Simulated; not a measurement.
Run report: Hf$_{4}$Rh$_{4}$H, geometry relaxation (part 2 of 2)

The same run, continued: Hf$_{4}$Rh$_{4}$H (9 atoms in the cell); DFT PBE, scalar-relativistic, plane waves, PAW, no spin polarisation; cutoff 420 eV, 4×4×6 k-mesh, Gaussian smearing of 0.1 eV. The structure derives from an entry of the Crystallography Open Database. It belongs to a series of runs on one base structure; here: 1 H put on empty site 1 of 4 host cells, relaxed.

Geometry of the input (Å; fractional positions):
```
6.7097  -0.1626  0.0000
-0.1626  6.7097  0.0000
0.0000  0.0000  3.2735
Hf 0.0000  0.0000  0.0000
Hf -0.0118  0.5118  0.0000
Hf 0.4882  0.0118  0.0000
Hf 0.5000  0.5000  0.0000
Rh 0.2500  0.2500  0.5000
Rh 0.2382  0.7618  0.5000
Rh 0.7382  0.2618  0.5000
Rh 0.7500  0.7500  0.5000
H  -0.0059  0.2559  0.5000
```

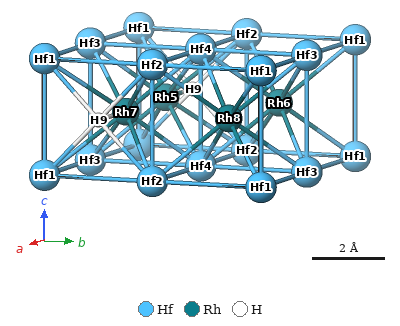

The geometry at step 3 of the log (ball-and-stick view of the cell of the calculation, seen slightly off an axis; atoms are numbered from 1 in the order of the input).

**Output, continued**
```
SCF iter   1: F=—  HF=-88519.481920 eV  |F-HF|=—  |Δ(HF+E_count)|=         —  Δρ=1.71e-3  dr2=4.90e-3  ethr=2.61e-6  ⟨swp⟩=2.4  Hψ=17001  notcnv=0
preconditioner: auto → Kerker (q_TF=auto, 2.816 Å⁻¹)  [metal: Δε(μ)=0.021 eV  Ē_g=14.499 eV  σ=0.100 eV  W_gap=0.12  n_scr=52 (ndim 8)  ℏωp=35.8 eV  f_vac=0.000  D(μ)=7.03/eV (n_scr^D=74)]
SCF iter   2: F=—  HF=-88519.481023 eV  |F-HF|=—  |Δ(HF+E_count)|=   8.96e-4  Δρ=9.15e-4  dr2=1.52e-3  ethr=2.61e-6  ⟨swp⟩=2.0  Hψ=5313  notcnv=0
SCF iter   3: F=—  HF=-88519.480659 eV  |F-HF|=—  |Δ(HF+E_count)|=   3.64e-4  Δρ=2.55e-4  dr2=6.05e-5  ethr=8.81e-7  ⟨swp⟩=2.0  Hψ=6906  notcnv=0
SCF iter   4: F=—  HF=-88519.480697 eV  |F-HF|=—  |Δ(HF+E_count)|=   3.72e-5  Δρ=7.14e-5  dr2=8.18e-6  ethr=3.50e-8  ⟨swp⟩=2.0  Hψ=7627  notcnv=0
SCF iter   5: F=—  HF=-88519.480686 eV  |F-HF|=—  |Δ(HF+E_count)|=   1.04e-5  Δρ=3.42e-5  dr2=2.83e-6  ethr=4.73e-9  ⟨swp⟩=3.0  Hψ=8094  notcnv=0
SCF iter   6: F=—  HF=-88519.480686 eV  |F-HF|=—  |Δ(HF+E_count)|=   7.50e-8  Δρ=1.68e-5  dr2=8.96e-7  ethr=1.64e-9  ⟨swp⟩=2.0  Hψ=7111  notcnv=0
SCF iter   7: F=-88519.480686 eV  HF=-88519.480686 eV  |F-HF|=4.91e-8  |Δ(HF+E_count)|=   1.32e-7  Δρ=6.57e-6  dr2=7.01e-8  ethr=8.63e-11  ⟨swp⟩=5.2  Hψ=20042  notcnv=0
SCF 6 converged in 7 iterations: F = -88519.480686 eV  dr2 = 7.01e-8
relax step   6: F+E_penalty+E_count = -88519.48068614 eV  Δ(F+E_penalty+E_count) = -8.767e-4 eV  max|allowed force component| = 1.173e-2 eV/Å  Δτ_max = 0.0096 Å  P = -0.027 GPa  Ω = 143.120 Å³  energy of the carried Pulay correction = +2.249e-3 eV  (7 SCF iters, dr2 threshold 1.49e-7 eV, accepted)
Basis set: ecut = 420 eV, 2821 PW (Γ), exchange–correlation on 96×90×48 points (8 copies of the dense FFT grid, shifted against one another)
Initial wavefunctions: pseudopotential atomic-orbital guess (no wavefunctions were taken with the density)
iter 1 solved again at ethr=2.05e-8 eV; its pass at ethr=3.10e-3 eV (dr2=3.54e-5 eV) is discarded
SCF iter   1: F=—  HF=-88519.478689 eV  |F-HF|=—  |Δ(HF+E_count)|=         —  Δρ=1.80e-4  dr2=3.20e-6  ethr=2.05e-8  ⟨swp⟩=3.6  Hψ=24919  notcnv=0
preconditioner: auto → Kerker (q_TF=auto, 2.816 Å⁻¹)  [metal: Δε(μ)=0.022 eV  Ē_g=14.499 eV  σ=0.100 eV  W_gap=0.12  n_scr=52 (ndim 8)  ℏωp=35.8 eV  f_vac=0.000  D(μ)=7.00/eV (n_scr^D=74)]
SCF iter   2: F=—  HF=-88519.478770 eV  |F-HF|=—  |Δ(HF+E_count)|=   8.03e-5  Δρ=9.27e-5  dr2=1.12e-6  ethr=1.85e-9  ⟨swp⟩=2.2  Hψ=7536  notcnv=0
SCF iter   3: F=—  HF=-88519.478784 eV  |F-HF|=—  |Δ(HF+E_count)|=   1.47e-5  Δρ=4.53e-5  dr2=2.29e-7  ethr=6.48e-10  ⟨swp⟩=2.4  Hψ=7237  notcnv=0
SCF iter   4: F=—  HF=-88519.478789 eV  |F-HF|=—  |Δ(HF+E_count)|=   4.79e-6  Δρ=4.85e-6  dr2=1.62e-8  ethr=1.33e-10  ⟨swp⟩=2.0  Hψ=7641  notcnv=0
iter 5 did not close the SCF: its close was put off for the readings that it lacked (scf_convergence_deferred on its scf_iter line)
SCF iter   5: F=-88519.478789 eV  HF=-88519.478789 eV  |F-HF|=1.57e-9  |Δ(HF+E_count)|=   1.02e-8  Δρ=7.59e-7  dr2=1.60e-9  ethr=9.34e-12  ⟨swp⟩=2.0  Hψ=7477  notcnv=0
SCF iter   6: F=-88519.478789 eV  HF=-88519.478789 eV  |F-HF|=3.93e-10  |Δ(HF+E_count)|=  8.73e-11  Δρ=2.68e-7  dr2=3.76e-10  ethr=1.00e-12  ⟨swp⟩=2.9  Hψ=15811  notcnv=0
SCF 7 converged in 6 iterations: F = -88519.478789 eV  dr2 = 3.76e-10
relax step   7: F+E_penalty+E_count = -88519.47878914 eV  Δ(F+E_penalty+E_count) = +1.897e-3 eV  max|allowed force component| = 1.203e-2 eV/Å  Δτ_max = 0.0000 Å  P = -0.026 GPa  Ω = 143.120 Å³  stress off target by 6.08e-2 GPa  SCF on the basis re-selected at this cell (its energy is not comparable with the rows above)  (6 SCF iters)
basis re-selected at this cell: Δ(F+E_penalty+E_count) = +1.897e-3 eV, ΔP = +0.001 GPa vs the last step (what re-selecting the basis moved, of the pressure what is left beyond the Pulay correction that the steps carried, after the strain that the cell walked since its last selection, with what the two solves' SCF thresholds leave and, on support functions, any second-order correction that the steps lacked; it is no measure of the basis error at this ecutwfc). The dense FFT grid was sized anew with the basis: this SCF ran on 48×45×24 points, the steps before it on 45×45×24, so part of this shift can come from that change (see relax.cell in the input reference). This SCF's stress stands 6.08e-2 GPa from its target on what of the cell is left free (relax.cell.stress_tol is 2.40e-1 GPa) and its largest allowed force component is 1.20e-2 eV/Å (relax.f_tol is 3.25e-2 eV/Å): within both
SCF converged after 6 iterations
Free energy (F): -88519.478789 eV
Harris-Foulkes:  -88519.478789 eV  (|F-HF|=3.93e-10)
Internal energy: -88519.443765 eV  (E = F + TS)
E sigma→0 (E₀):  -88519.461277 eV
Entropy (-TS):   -0.035024 eV (-3.892 meV/atom)
Fermi energy:    21.488118 eV
--- Per-component energies (eV) ---
  E_band       = -143.296584
  E_kinetic    = 4001.882960
  E_local      = -26253.793493  (includes V_loc(G=0)·N_el)
  E_nonlocal   = -3554.385205
  E_hartree    = 11627.143544
  E_xc         = -2099.150362
  E_vxc        = -2193.530201  (∫ρ·V_xc dr)
  E_paw        = -42060.329841  (= ΣΔE_a)
  E_vpaw       = 4602.240777  (= ΣTr[D̂ρ^β])
  E_aug_tail   = 0.002300  (compensation charges beyond the density's cutoff)
  E_ewald      = -30180.813669
  E_smearing   = -0.035024  (= −TS)
  E_closure    = -0.000000  (closes the sum)
  Σ components = -88519.478789   (vs F -88519.478789, Δ=0.00e0)
--- Forces (eV/Å), atoms counted from 1 ---
  atom   1  Hf    -0.00004768     0.01203033     0.00000000
  atom   2  Hf     0.00004768    -0.01203033     0.00000000
  atom   3  Hf     0.00007650     0.01087562     0.00000000
  atom   4  Hf    -0.00007650    -0.01087562     0.00000000
  atom   5  Rh     0.00180805     0.00139642     0.00000000
  atom   6  Rh     0.00477238    -0.00028249     0.00000000
  atom   7  Rh    -0.00180805    -0.00139642     0.00000000
  atom   8  Rh    -0.00477238     0.00028249     0.00000000
  atom   9  H      0.00000000     0.00000000     0.00000000
  max |Σ_I F_I| component: 2.17e-19 eV/Å
--- Stress (GPa, compression-positive) ---
        0.003484       0.011909       0.000000
        0.011909      -0.019872       0.000000
        0.000000       0.000000      -0.060790
  P = ⅓ Tr σ = -0.0257 GPa (-0.257 kbar)
--- Band table (eV; the first three rows and the last of 40) ---
  k-point 0: bands = ["-57.1788", "-57.1751", "-57.1749", "-57.1721", "-41.0466", "-41.0307", "-40.9005", "-40.8842", "-25.1718", "-25.1217", "-25.1121", "-25.1118", "-25.1027", "-25.0839", "-25.0607", "-25.0550", "-25.0482", "-25.0430", "-25.0417", "-25.0357", "-9.9223", "-9.7676", "-9.7599", "-9.7043", "-9.5965", "-9.5658", "-9.5506", "-9.4995", "-9.4748", "-9.4260", "-9.3965", "-9.3963", "8.9633", "8.9910", "8.9926", "9.0025", "9.0044", "9.0088", "9.0099", "9.0180", "9.0182", "9.0246", "9.0264", "9.0270", "9.0368", "9.0380", "9.1349", "9.1491", "9.1540", "9.1549", "9.1570", "9.1589", "9.1625", "9.1709", "9.1758", "9.1765", "9.1775", "9.1790", "9.1798", "9.1875", "12.4521", "14.8775", "16.0989", "16.4826", "16.5757", "16.6675", "17.1301", "17.1337", "17.2063", "17.8473", "17.8846", "17.9392", "18.0127", "18.8739", "18.9114", "18.9381", "18.9833", "19.0640", "19.1170", "19.2605", "19.6379", "19.7279", "20.0560", "20.2445", "20.6906", "20.8222", "20.8237", "21.2640", "21.9296", "22.2129", "22.4144", "22.5823", "22.6256", "22.7382", "22.8384", "22.9877", "23.3422", "25.1092", "25.2707", "25.7134", "26.1274", "26.1934", "26.2556", "26.2969"]
  k-point 1: bands = ["-57.1782", "-57.1745", "-57.1743", "-57.1715", "-41.0436", "-41.0275", "-40.8975", "-40.8810", "-25.1711", "-25.1210", "-25.1121", "-25.1103", "-25.1014", "-25.0828", "-25.0595", "-25.0587", "-25.0551", "-25.0540", "-25.0537", "-25.0472", "-9.9105", "-9.7535", "-9.7527", "-9.7014", "-9.6759", "-9.6400", "-9.5446", "-9.5027", "-9.4951", "-9.4703", "-9.4674", "-9.3908", "8.9701", "8.9847", "8.9984", "9.0086", "9.0099", "9.0102", "9.0106", "9.0106", "9.0166", "9.0206", "9.0234", "9.0243", "9.0365", "9.0385", "9.1387", "9.1507", "9.1535", "9.1594", "9.1598", "9.1604", "9.1681", "9.1696", "9.1699", "9.1714", "9.1754", "9.1786", "9.1805", "9.1840", "12.8307", "15.1083", "16.5479", "16.7547", "16.8936", "16.9720", "16.9879", "17.0215", "17.1594", "17.8523", "17.9695", "18.1862", "18.2136", "18.6068", "18.6641", "18.8555", "18.9191", "19.0337", "19.1879", "19.2013", "19.2322", "19.2946", "20.1037", "20.3021", "20.7392", "21.0957", "21.2483", "21.3835", "21.5149", "21.5167", "22.2117", "22.8875", "22.9679", "23.0689", "23.4622", "23.7823", "23.8380", "24.7100", "24.8365", "25.3447", "25.5309", "26.0153", "26.5667", "26.6004"]
  k-point 2: bands = ["-57.1770", "-57.1733", "-57.1731", "-57.1703", "-41.0374", "-41.0212", "-40.8914", "-40.8746", "-25.1698", "-25.1195", "-25.1128", "-25.1068", "-25.0990", "-25.0804", "-25.0801", "-25.0792", "-25.0774", "-25.0700", "-25.0572", "-25.0520", "-9.8880", "-9.8320", "-9.7855", "-9.7372", "-9.7254", "-9.6957", "-9.6518", "-9.6146", "-9.5326", "-9.4864", "-9.4526", "-9.3797", "8.9706", "8.9848", "8.9961", "9.0088", "9.0103", "9.0107", "9.0137", "9.0160", "9.0206", "9.0208", "9.0211", "9.0214", "9.0357", "9.0402", "9.1420", "9.1442", "9.1513", "9.1564", "9.1619", "9.1673", "9.1699", "9.1704", "9.1716", "9.1735", "9.1772", "9.1799", "9.1811", "9.1830", "13.4920", "15.8340", "16.3441", "16.5037", "16.7139", "17.1904", "17.4610", "17.4688", "17.9024", "17.9420", "18.0834", "18.1297", "18.2422", "18.2683", "18.4557", "18.8639", "18.9537", "19.1149", "19.3909", "19.4399", "19.4431", "20.0717", "20.2142", "20.3636", "20.6439", "20.8532", "21.0770", "21.0790", "21.2256", "22.3205", "22.6535", "22.9708", "23.0003", "23.0392", "23.1969", "23.3170", "24.9887", "25.2525", "25.3154", "25.5374", "25.7624", "25.7863", "26.2861", "26.6736"]
  k-point 39: bands = ["-57.1754", "-57.1728", "-57.1717", "-57.1714", "-41.0262", "-41.0258", "-40.8821", "-40.8780", "-25.1600", "-25.1078", "-25.1069", "-25.0926", "-25.0909", "-25.0894", "-25.0887", "-25.0845", "-25.0836", "-25.0805", "-25.0793", "-25.0787", "-9.8859", "-9.8769", "-9.7107", "-9.7106", "-9.7025", "-9.6977", "-9.6310", "-9.6270", "-9.5887", "-9.5457", "-9.5333", "-9.5195", "8.9764", "8.9807", "9.0040", "9.0052", "9.0084", "9.0125", "9.0150", "9.0166", "9.0216", "9.0220", "9.0248", "9.0262", "9.0309", "9.0311", "9.1440", "9.1456", "9.1578", "9.1617", "9.1646", "9.1646", "9.1647", "9.1659", "9.1682", "9.1702", "9.1787", "9.1790", "9.1800", "9.1801", "14.0016", "17.0407", "17.0739", "17.0982", "17.1565", "17.3660", "17.4069", "17.6651", "17.6879", "17.8791", "18.0949", "18.2090", "18.2531", "18.2940", "18.2961", "18.3365", "18.5561", "18.5921", "18.5951", "18.6220", "19.7796", "19.8263", "20.0729", "20.1026", "20.9253", "21.0366", "21.0657", "21.0789", "21.6174", "21.9210", "22.3059", "22.5028", "22.8943", "23.1358", "23.4127", "23.7917", "25.3788", "25.5089", "25.5115", "25.5961", "25.8818", "26.2186", "26.4524", "26.5671"]
--- Relaxed structure (6 steps of the walk, 6 accepted, 1 SCFs on fresh bases) ---
  F+E_penalty+E_count = -88519.47878914 eV   max|allowed force component| = 1.203e-2 eV/Å   (the final SCF, on the basis selected at the relaxed cell)
  cell:  # Å, volume = 143.1201 Å³
    - [6.745141375428959, 0.0019590613491032582, -7.6410865432320935e-34]
    - [-0.0051125843004369564, 6.45338461190019, -1.2653986277882735e-33]
    - [-1.2945383771156364e-33, -6.267679081925171e-34, 3.287924226463021]
  atoms:
    - { symbol: Hf, position: [-0.00589604860195553, 0.006271690468991136, 1.87120082562933e-33] }
    - { symbol: Hf, position: [-0.005936236086933371, 0.5055605942198979, 1.812453459672984e-33] }
    - { symbol: Hf, position: [0.4941669273487026, 0.0009156766745461167, -1.3426947366509911e-33] }
    - { symbol: Hf, position: [0.4940007879624087, 0.5109166080143428, -1.2838255603514876e-33] }
    - { symbol: Rh, position: [0.27057316663206665, 0.2557265520977404, 0.5] }
    - { symbol: Rh, position: [0.23434139811322943, 0.7559209031228883, 0.5] }
    - { symbol: Rh, position: [0.7175945486790448, 0.2561057325911485, 0.5] }
    - { symbol: Rh, position: [0.753826317197882, 0.755911381566001, 0.5] }
    - { symbol: H, position: [-0.0059161423444444, 0.2559161423444445, 0.5] }
```

**Trajectory as extended XYZ (Å, eV, eV/Å), 7 frames, from step=1 to step=7**
```
9
Lattice="6.7097 -0.1626 0.0000 -0.1626 6.7097 0.0000 0.0000 0.0000 3.2735" Properties=species:S:1:pos:R:3:forces:R:3 step=1 energy=-88519.08814 pressure_GPa=-2.89
Hf    0.0000    0.0000    0.0000   -0.4706  -0.1238   0.0000
Hf   -0.1626    3.4362    0.0000    0.4706   0.1238   0.0000
Hf    3.2735    0.0000    0.0000    0.4640  -0.6258   0.0000
Hf    3.2735    3.2735    0.0000   -0.4640   0.6258   0.0000
Rh    1.6368    1.6368    1.6368    1.1802   0.0460   0.0000
Rh    1.4741    5.0729    1.6368    0.1041  -0.0830   0.0000
Rh    4.9103    1.6368    1.6368   -1.1802  -0.0460   0.0000
Rh    4.9103    4.9103    1.6368   -0.1041   0.0830   0.0000
H    -0.0813    1.7181    1.6368    0.0000   0.0000   0.0000
9
Lattice="6.5654 -0.0512 0.0000 -0.0544 6.4342 0.0000 0.0000 0.0000 3.2586" Properties=species:S:1:pos:R:3:forces:R:3 step=2 energy=-88519.10744 pressure_GPa=7.72
Hf   -0.0856    0.0058    0.0000    0.5126   0.8075   0.0000
Hf   -0.0199    3.2880    0.0000   -0.5126  -0.8075   0.0000
Hf    3.3134   -0.1009    0.0000   -0.4449   1.7278   0.0000
Hf    3.1464    3.3435    0.0000    0.4449  -1.7278   0.0000
Rh    1.7395    1.5781    1.6293    0.2915  -0.1017   0.0000
Rh    1.5397    4.8803    1.6293   -0.2846   0.0782   0.0000
Rh    4.7203    1.6646    1.6293   -0.2915   0.1017   0.0000
Rh    4.8657    4.7964    1.6293    0.2846  -0.0782   0.0000
H    -0.0528    1.6469    1.6293    0.0000   0.0000   0.0000
9
Lattice="6.7008 -0.0764 0.0000 -0.0809 6.5144 0.0000 0.0000 0.0000 3.2944" Properties=species:S:1:pos:R:3:forces:R:3 step=3 energy=-88519.44831 pressure_GPa=-0.71
Hf   -0.0515    0.0415    0.0000    0.0605  -0.1542   0.0000
Hf   -0.0692    3.2937    0.0000   -0.0605   0.1542   0.0000
Hf    3.3305   -0.0239    0.0000    0.0092  -0.0140   0.0000
Hf    3.2496    3.2827    0.0000   -0.0092   0.0140   0.0000
Rh    1.7580    1.5951    1.6472    0.3504   0.0480   0.0000
Rh    1.5333    4.9384    1.6472   -0.0496  -0.1002   0.0000
Rh    4.8222    1.6636    1.6472   -0.3504  -0.0480   0.0000
Rh    4.9658    4.8349    1.6472    0.0496   0.1002   0.0000
H    -0.0604    1.6676    1.6472    0.0000   0.0000   0.0000
9
Lattice="6.7342 -0.0642 0.0000 -0.0703 6.4853 0.0000 0.0000 0.0000 3.2844" Properties=species:S:1:pos:R:3:forces:R:3 step=4 energy=-88519.46822 pressure_GPa=-0.41
Hf   -0.0381    0.0431    0.0000   -0.0153  -0.0754   0.0000
Hf   -0.0776    3.2770    0.0000    0.0153   0.0754   0.0000
Hf    3.3418   -0.0294    0.0000    0.0406   0.1244   0.0000
Hf    3.2767    3.2853    0.0000   -0.0406  -0.1244   0.0000
Rh    1.7918    1.6008    1.6422    0.1392   0.0528   0.0000
Rh    1.5448    4.9033    1.6422   -0.0843  -0.0643   0.0000
Rh    4.8267    1.6551    1.6422   -0.1392  -0.0528   0.0000
Rh    5.0034    4.8379    1.6422    0.0843   0.0643   0.0000
H    -0.0578    1.6601    1.6422    0.0000   0.0000   0.0000
9
Lattice="6.7466 -0.0166 0.0000 -0.0236 6.4550 0.0000 0.0000 0.0000 3.2843" Properties=species:S:1:pos:R:3:forces:R:3 step=5 energy=-88519.47981 pressure_GPa=0.09
Hf   -0.0385    0.0452    0.0000   -0.0022  -0.0465   0.0000
Hf   -0.0534    3.2589    0.0000    0.0022   0.0465   0.0000
Hf    3.3382   -0.0036    0.0000    0.0000  -0.0046   0.0000
Hf    3.3164    3.2912    0.0000    0.0000   0.0046   0.0000
Rh    1.8211    1.6372    1.6422    0.0039   0.0045   0.0000
Rh    1.5559    4.8769    1.6422    0.0267  -0.0025   0.0000
Rh    4.8335    1.6503    1.6422   -0.0039  -0.0045   0.0000
Rh    5.0751    4.8657    1.6422   -0.0267   0.0025   0.0000
H    -0.0460    1.6520    1.6422    0.0000   0.0000   0.0000
9
Lattice="6.7451 0.0020 0.0000 -0.0051 6.4534 0.0000 0.0000 0.0000 3.2879" Properties=species:S:1:pos:R:3:forces:R:3 step=6 energy=-88519.48069 pressure_GPa=-0.03
Hf   -0.0398    0.0405    0.0000    0.0000   0.0117   0.0000
Hf   -0.0426    3.2626    0.0000    0.0000  -0.0117   0.0000
Hf    3.3332    0.0069    0.0000    0.0000   0.0109   0.0000
Hf    3.3295    3.2981    0.0000    0.0000  -0.0109   0.0000
Rh    1.8237    1.6508    1.6440    0.0019   0.0011   0.0000
Rh    1.5768    4.8787    1.6440    0.0046  -0.0002   0.0000
Rh    4.8390    1.6542    1.6440   -0.0019  -0.0011   0.0000
Rh    5.0808    4.8797    1.6440   -0.0046   0.0002   0.0000
H    -0.0412    1.6515    1.6440    0.0000   0.0000   0.0000
9
Lattice="6.7451 0.0020 0.0000 -0.0051 6.4534 0.0000 0.0000 0.0000 3.2879" Properties=species:S:1:pos:R:3:forces:R:3 step=7 energy=-88519.47879 pressure_GPa=-0.03
Hf   -0.0398    0.0405    0.0000    0.0000   0.0120   0.0000
Hf   -0.0426    3.2626    0.0000    0.0000  -0.0120   0.0000
Hf    3.3332    0.0069    0.0000    0.0001   0.0109   0.0000
Hf    3.3295    3.2981    0.0000   -0.0001  -0.0109   0.0000
Rh    1.8237    1.6508    1.6440    0.0018   0.0014   0.0000
Rh    1.5768    4.8787    1.6440    0.0048  -0.0003   0.0000
Rh    4.8390    1.6542    1.6440   -0.0018  -0.0014   0.0000
Rh    5.0808    4.8797    1.6440   -0.0048   0.0003   0.0000
H    -0.0412    1.6515    1.6440    0.0000   0.0000   0.0000
```

**Results in brief**

```csv
quantity,value
outcome,converged
space group (tolerance 0.01 Å),P2/m (10) → Pmmm (47)
electrons treated,173
free energy,−88519.4788 eV
Fermi energy,21.488 eV
gap on the k-point mesh,none (metallic)
pressure,−0.03 GPa
final volume,143.12 Å³
largest force (length of the vector) at the end,0.012 eV/Å
final cell,"a = 6.745 Å, b = 6.453 Å, c = 3.288 Å, α = 90.00°, β = 90.00°, γ = 90.03°"
hardware,"2 threads of Intel Xeon (Granite Rapids), 16 GiB of memory available, shared host"
wall time,1.7 min (CPU time 3.3 min)
peak memory,0.9 GiB
```

Spin–orbit coupling is left out, which matters for Hf.
